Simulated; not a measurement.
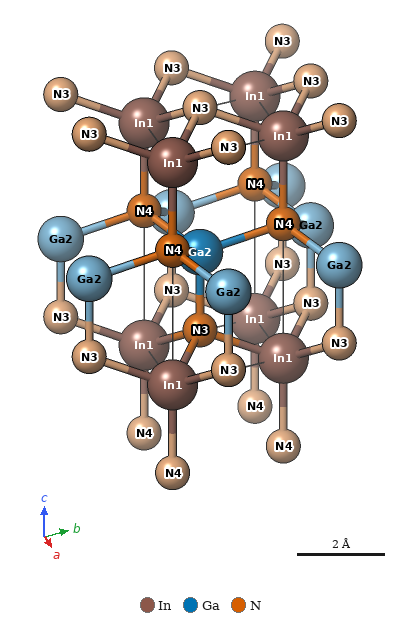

**Figure 1.** The structure (ball-and-stick view of the cell of the calculation, seen slightly off an axis; neighbours outside the cell are drawn fainter; atoms are numbered from 1 in the order of the input). Near neighbours in the crystal (not all of them lie inside the picture): In has 4 N at 2.11 Å; Ga has 4 N at 1.87 to 2.04 Å; N has 1 Ga at 1.87 Å and 3 In at 2.11 Å; N has 3 Ga at 2.04 Å and 1 In at 2.11 Å.

## InGaN$_{2}$: a changed input and its effect

System: InGaN$_{2}$ (P3m1, 4 atoms in the cell).
Method of the first run: DFT PBE, scalar-relativistic, plane waves, PAW, PAW set soft_1, no spin polarisation.

The structure derives from a Materials Project entry. Text and figures count atoms from 1; the logs count them from 0 in places.

Input file, the first run:
```yaml
crystal:
  lattice:
    - [3.3964019741, 0.0, 0.0]
    - [-1.6982009871, 2.9413703911, 0.0]
    - [0.0, 0.0, 5.3386]
  atoms:
    - { symbol: In, position: [0.0, 0.0, 0.9977563084] }
    - { symbol: Ga, position: [0.6666666667, 0.3333333333, 0.4955191218] }
    - { symbol: "N", position: [0.6666666667, 0.3333333333, 0.145558828] }
    - { symbol: "N", position: [0.0, 0.0, 0.6027647418] }
basis:
  ecutwfc: 520.0
kpoints:
  mp_grid: { grid: [12, 12, 6] }
hamiltonian:
  xc: pbe
  pseudopotentials: { kind: paw, paw: { folder: soft_1 } }
scf:
  occupations: { method: gaussian, width: 0.03 }
output:
  forces: true
  stress: true
  eigenvalues: true
```

Launched with:
```bash
dft run input.yaml --threads 1 --pin off --max-ram 2048MiB --backend cpu --events-out ev --progress --plain --runs-dir out
```

Hardware: 1 thread of Arm Neoverse N1, 98 GiB of memory available, shared host.

Output, shortened to warnings, some set-up lines, iterations and results (the first run):
```
Basis set: ecut = 520 eV, 1435 PW (Γ), exchange–correlation on 54×54×80 points (8 copies of the dense FFT grid, shifted against one another)
Symmetry: 6 space group operations
k-points: 100 of 864 (time reversal used)
Initial density: superposition of atomic densities (chi_scale 0.1, normalization cell, long waves kept (reshape's long-wave potential 0.06 eV rms))
[...]
SCF iter   1: F=—  HF=-10150.507498 eV  |F-HF|=—  |Δ(HF+E_count)|=         —  Δρ=9.30e-2  dr2=5.02e0  ethr=3.10e-3  ⟨swp⟩=5.2  Hψ=9874  notcnv=0
SCF iter   2: F=—  HF=-10149.464432 eV  |F-HF|=—  |Δ(HF+E_count)|=    1.04e0  Δρ=4.39e-2  dr2=1.08e0  ethr=3.10e-3  ⟨swp⟩=2.1  Hψ=3961  notcnv=0
SCF iter   3: F=—  HF=-10149.212546 eV  |F-HF|=—  |Δ(HF+E_count)|=   2.52e-1  Δρ=8.78e-3  dr2=3.75e-2  ethr=2.99e-3  ⟨swp⟩=2.1  Hψ=3123  notcnv=0
SCF iter   4: F=—  HF=-10149.214873 eV  |F-HF|=—  |Δ(HF+E_count)|=   2.33e-3  Δρ=3.15e-3  dr2=3.48e-3  ethr=1.04e-4  ⟨swp⟩=2.0  Hψ=5009  notcnv=0
SCF iter   5: F=—  HF=-10149.214258 eV  |F-HF|=—  |Δ(HF+E_count)|=   6.15e-4  Δρ=1.06e-3  dr2=7.59e-4  ethr=9.67e-6  ⟨swp⟩=2.0  Hψ=4398  notcnv=0
SCF iter   6: F=—  HF=-10149.214689 eV  |F-HF|=—  |Δ(HF+E_count)|=   4.31e-4  Δρ=3.55e-4  dr2=9.10e-5  ethr=2.11e-6  ⟨swp⟩=2.0  Hψ=4223  notcnv=0
SCF iter   7: F=—  HF=-10149.214778 eV  |F-HF|=—  |Δ(HF+E_count)|=   8.89e-5  Δρ=9.48e-5  dr2=5.60e-6  ethr=2.53e-7  ⟨swp⟩=2.0  Hψ=3880  notcnv=0
SCF iter   8: F=—  HF=-10149.214785 eV  |F-HF|=—  |Δ(HF+E_count)|=   7.55e-6  Δρ=2.08e-5  dr2=3.15e-7  ethr=1.55e-8  ⟨swp⟩=2.2  Hψ=3921  notcnv=0
SCF iter   9: F=-10149.214785 eV  HF=-10149.214785 eV  |F-HF|=6.91e-9  |Δ(HF+E_count)|=   3.28e-7  Δρ=5.89e-6  dr2=1.77e-8  ethr=2.78e-10  ⟨swp⟩=6.0  Hψ=10349  notcnv=0
SCF 1 converged in 9 iterations: F = -10149.214785 eV  dr2 = 1.77e-8
SCF converged after 9 iterations
Free energy (F): -10149.214785 eV
Harris-Foulkes:  -10149.214785 eV  (|F-HF|=6.91e-9)
Internal energy: -10149.214785 eV  (E = F + TS)
E sigma→0 (E₀):  -10149.214785 eV
Fermi energy:    10.086296 eV
--- Per-component energies (eV) ---
  E_band       = -2.232249
  E_kinetic    = 588.833597
  E_local      = -2636.582296  (includes V_loc(G=0)·N_el)
  E_nonlocal   = 309.410395
  E_hartree    = 1384.078984
  E_xc         = -323.572939
  E_vxc        = -294.404602  (∫ρ·V_xc dr)
  E_paw        = -6464.789461  (= ΣΔE_a)
  E_vpaw       = -737.650527  (= ΣTr[D̂ρ^β])
  E_aug_tail   = -0.000109  (compensation charges beyond the density's cutoff)
  E_ewald      = -3006.592955
  E_smearing   = -0.000000  (= −TS)
  E_closure    = 0.000000  (closes the sum)
  Σ components = -10149.214785   (vs F -10149.214785, Δ=0.00e0)
--- Forces (eV/Å), atoms counted from 1 ---
  atom   1  In     0.00000000    -0.00000000     0.50385385
  atom   2  Ga     0.00000000    -0.00000000     0.67153324
  atom   3  N     -0.00000000     0.00000000    -0.68789838
  atom   4  N     -0.00000000     0.00000000    -0.48747792
  max |Σ_I F_I| component: 1.08e-5 eV/Å
--- Stress (GPa, compression-positive) ---
        2.443481      -0.000000       0.000000
       -0.000000       2.443481      -0.000000
        0.000000      -0.000000      16.352158
  P = ⅓ Tr σ = 7.0797 GPa (70.797 kbar)
```

The input of the second run differs as follows (lines with − go, lines with + come):
```diff
-basis:
-  ecutwfc: 520.0
-  mp_grid: { grid: [12, 12, 6] }
+  mp_grid: { grid: [6, 6, 3] }
+  mixing: { algorithm: broyden, beta: 0.2 }
```

Predict how the results change.

The free energy of the second run is 4.2 meV per atom higher, the joint effect of these numerical settings, which can't be told apart here. The SCF takes 13 iterations against 9. The irreducible k-points go from 100 to 17. The plane waves at Γ go from 1435 to 1085. On the same kind of shared host the second run took about 0.19 times as long.

Output, shortened to warnings, some set-up lines, iterations and results (the second run):
```
Basis set: ecut = 420 eV, 1085 PW (Γ), exchange–correlation on 48×48×72 points (8 copies of the dense FFT grid, shifted against one another)
Symmetry: 6 space group operations
k-points: 17 of 108 (time reversal used)
Initial density: superposition of atomic densities (chi_scale 0.1, normalization cell, long waves kept (reshape's long-wave potential 0.06 eV rms))
[...]
SCF iter   1: F=—  HF=-10150.496694 eV  |F-HF|=—  |Δ(HF+E_count)|=         —  Δρ=9.30e-2  dr2=5.03e0  ethr=3.10e-3  ⟨swp⟩=5.2  Hψ=1616  notcnv=0
SCF iter   2: F=—  HF=-10149.758993 eV  |F-HF|=—  |Δ(HF+E_count)|=   7.38e-1  Δρ=6.48e-2  dr2=2.31e0  ethr=3.10e-3  ⟨swp⟩=2.0  Hψ=602  notcnv=0  κ⁻¹=1.0e0(r=1)
SCF iter   3: F=—  HF=-10149.242132 eV  |F-HF|=—  |Δ(HF+E_count)|=   5.17e-1  Δρ=3.14e-2  dr2=2.85e-1  ethr=3.10e-3  ⟨swp⟩=2.4  Hψ=669  notcnv=0  κ⁻¹=1.9e-3(r=2)
SCF iter   4: F=—  HF=-10149.192900 eV  |F-HF|=—  |Δ(HF+E_count)|=   4.92e-2  Δρ=5.51e-3  dr2=2.02e-2  ethr=7.93e-4  ⟨swp⟩=3.0  Hψ=773  notcnv=0  κ⁻¹=5.0e-5(r=3)
SCF iter   5: F=—  HF=-10149.192036 eV  |F-HF|=—  |Δ(HF+E_count)|=   8.64e-4  Δρ=4.87e-3  dr2=1.14e-2  ethr=5.60e-5  ⟨swp⟩=1.0  Hψ=374  notcnv=0  κ⁻¹=2.8e-5(r=4)
SCF iter   6: F=—  HF=-10149.197962 eV  |F-HF|=—  |Δ(HF+E_count)|=   5.93e-3  Δρ=2.85e-3  dr2=2.42e-3  ethr=3.17e-5  ⟨swp⟩=2.0  Hψ=746  notcnv=0  κ⁻¹=3.5e-6(r=5)
SCF iter   7: F=—  HF=-10149.198128 eV  |F-HF|=—  |Δ(HF+E_count)|=   1.66e-4  Δρ=1.60e-3  dr2=7.80e-4  ethr=6.72e-6  ⟨swp⟩=1.4  Hψ=441  notcnv=0  κ⁻¹=2.0e-6(r=6)
SCF iter   8: F=—  HF=-10149.197933 eV  |F-HF|=—  |Δ(HF+E_count)|=   1.95e-4  Δρ=5.60e-4  dr2=1.18e-4  ethr=2.17e-6  ⟨swp⟩=2.0  Hψ=654  notcnv=0  κ⁻¹=7.4e-7(r=7)
SCF iter   9: F=—  HF=-10149.198000 eV  |F-HF|=—  |Δ(HF+E_count)|=   6.63e-5  Δρ=1.99e-4  dr2=9.68e-6  ethr=3.29e-7  ⟨swp⟩=2.0  Hψ=678  notcnv=0  κ⁻¹=1.3e-8(r=8)
SCF iter  10: F=—  HF=-10149.198017 eV  |F-HF|=—  |Δ(HF+E_count)|=   1.70e-5  Δρ=1.62e-4  dr2=8.92e-6  ethr=2.69e-8  ⟨swp⟩=2.0  Hψ=680  notcnv=0  κ⁻¹=1.3e-8(r=8)
SCF iter  11: F=—  HF=-10149.198022 eV  |F-HF|=—  |Δ(HF+E_count)|=   5.45e-6  Δρ=8.05e-5  dr2=1.76e-6  ethr=2.48e-8  ⟨swp⟩=2.0  Hψ=678  notcnv=0  κ⁻¹=7.1e-8(r=8)
SCF iter  12: F=—  HF=-10149.198022 eV  |F-HF|=—  |Δ(HF+E_count)|=   9.00e-9  Δρ=2.24e-5  dr2=1.76e-7  ethr=4.88e-9  ⟨swp⟩=2.8  Hψ=721  notcnv=0  κ⁻¹=5.0e-7(r=8)
SCF iter  13: F=-10149.198022 eV  HF=-10149.198022 eV  |F-HF|=3.49e-8  |Δ(HF+E_count)|=   3.08e-8  Δρ=1.19e-5  dr2=4.57e-8  ethr=2.78e-10  ⟨swp⟩=4.0  Hψ=1291  notcnv=0
SCF 1 converged in 13 iterations: F = -10149.198022 eV  dr2 = 4.57e-8
SCF converged after 13 iterations
Stability not checked: this state was not tested for a lower state beside it, because the mixer in use, unlike msr1, does not test its closes by its own steps (another_mixer; see scf.mixing.algorithm and scf.lower_state_search)
Free energy (F): -10149.198022 eV
Harris-Foulkes:  -10149.198022 eV  (|F-HF|=3.49e-8)
Internal energy: -10149.198022 eV  (E = F + TS)
E sigma→0 (E₀):  -10149.198022 eV
Fermi energy:    10.090662 eV
--- Per-component energies (eV) ---
  E_band       = -2.098708
  E_kinetic    = 588.985713
  E_local      = -2636.488016  (includes V_loc(G=0)·N_el)
  E_nonlocal   = 309.096271
  E_hartree    = 1383.913159
  E_xc         = -323.582953
  E_vxc        = -294.425819  (∫ρ·V_xc dr)
  E_paw        = -6464.530954  (= ΣΔE_a)
  E_vpaw       = -737.091373  (= ΣTr[D̂ρ^β])
  E_aug_tail   = 0.001714  (compensation charges beyond the density's cutoff)
  E_ewald      = -3006.592955
  E_smearing   = -0.000000  (= −TS)
  E_closure    = -0.000000  (closes the sum)
  Σ components = -10149.198022   (vs F -10149.198022, Δ=0.00e0)
--- Forces (eV/Å), atoms counted from 1 ---
  atom   1  In     0.00000000    -0.00000000     0.50682674
  atom   2  Ga     0.00000000    -0.00000000     0.66625708
  atom   3  N     -0.00000000     0.00000000    -0.68701303
  atom   4  N      0.00000000     0.00000000    -0.48596608
  max |Σ_I F_I| component: 1.05e-4 eV/Å
--- Stress (GPa, compression-positive) ---
        2.398891      -0.000000       0.000000
       -0.000000       2.398891      -0.000000
        0.000000      -0.000000      16.257142
  P = ⅓ Tr σ = 7.0183 GPa (70.183 kbar)
```

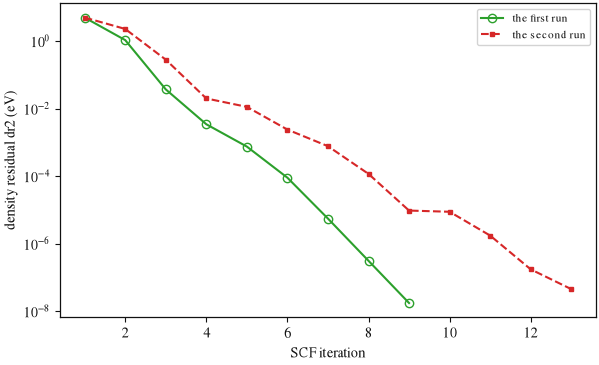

**Figure 2.** Convergence of the two runs: density residual dr2 against the SCF iteration. The first run takes 9 iterations in all, and the second run takes 13.

The two runs side by side:

| quantity | the first run | the second run |
| --- | --- | --- |
| outcome | converged | converged |
| free energy per atom (eV) | −2537.3037 | −2537.2995 |
| gap on the mesh (eV) | 0.48 | 0.48 |
| pressure (GPa) | 7.08 | 7.02 |
| largest force (eV/Å) | 0.688 | 0.687 |
| SCF iterations | 9 | 13 |
| irreducible k-points | 100 | 17 |
| plane waves at Γ | 1435 | 1085 |
| wall time (shared host) | 33 s | 6.2 s |

For the second run: These settings are looser than, or depart from, a standard set-up, so the numbers are not reference values for this system.
